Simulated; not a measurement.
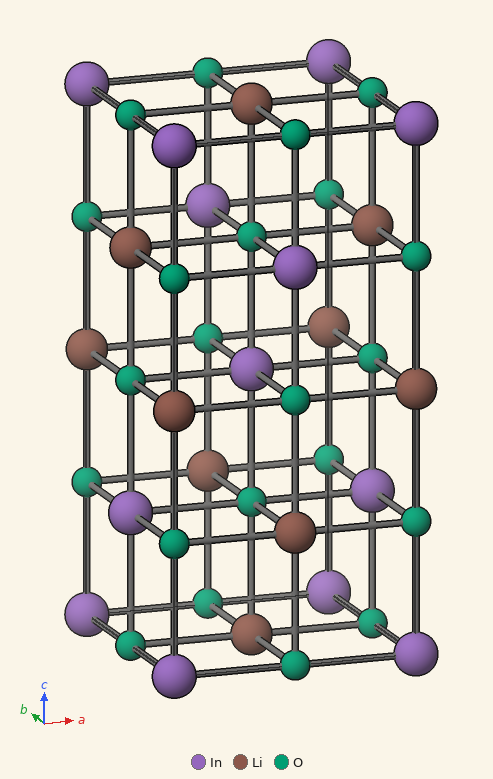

View slightly off an axis, drawn as a ball-and-stick model. The box is the conventional unit cell; atoms on or close to its faces, edges and corners are drawn wherever they repeat.

A stick is drawn for In–O up to 2.70 Å, Li–O up to 2.52 Å (cut-off distances).

The composition is LiInO$_{2}$.

Give the coordination environment of In.

Answer. Six O in a distorted octahedral arrangement.

What is the topology of the bonding, in broad terms?

Answer. The bonds build a three-dimensional framework.

The model is a structure as deposited in the Crystallography Open Database, scaled to 100.9 % of the listed volume; its atoms and cell weren't optimised. The program was used for an electronic-structure calculation on it.

At this level of theory the cell isn't at rest (stretched, at -5 GPa and force components up to 0.8 eV/Å), so its distances can differ from those at equilibrium, the more so the softer the solid.

The run behind this (8 atoms in its input) needed 80 s of wall time on one thread (processor not recorded). The program was a development build.
